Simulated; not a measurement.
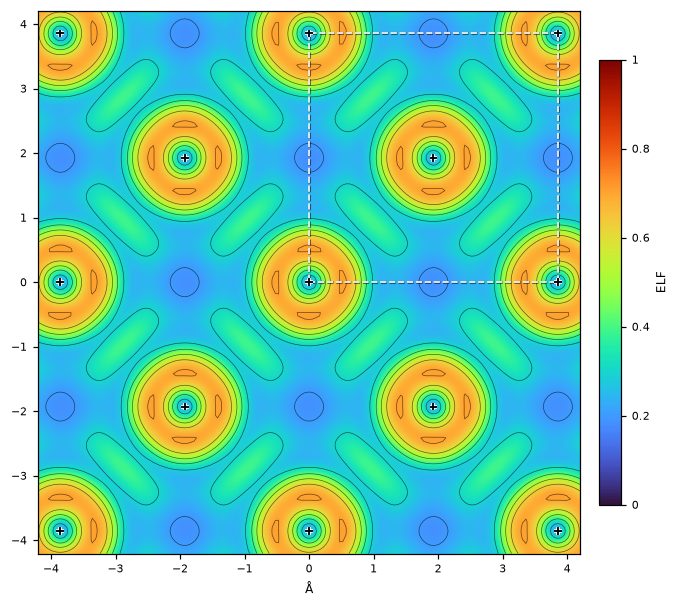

The electron localisation function on a plane through atoms (crosses mark nuclei in the plane).

Computed with DFT PBE, scalar-relativistic, plane waves, PAW.

Candidates:
A. Os, a = 3.86 Å, b = 3.86 Å, c = 3.86 Å, α = 90.00°, β = 90.00°, γ = 90.00°. Space group Fm-3m; a cell that goes back to a database of computed crystals (as listed there, or changed since), not necessarily the ambient phase; computed without spin polarisation.
B. AlAs, a = 5.73 Å, b = 5.73 Å, c = 5.73 Å, α = 90.00°, β = 90.00°, γ = 90.00°. Space group F-43m.

### Which system is this?

Candidate A: Os on the (010) plane of the conventional cell, which holds Os. Os–Os (2.73 Å): the ELF is about 0.40 at the midpoint.

Of two timed runs behind this (PBE cell relaxation), the shorter took 8.5 s of wall time and the longer 11 s, on one thread of Arm Neoverse N1. The hosts were shared, so the times are rough. The program was a development build.
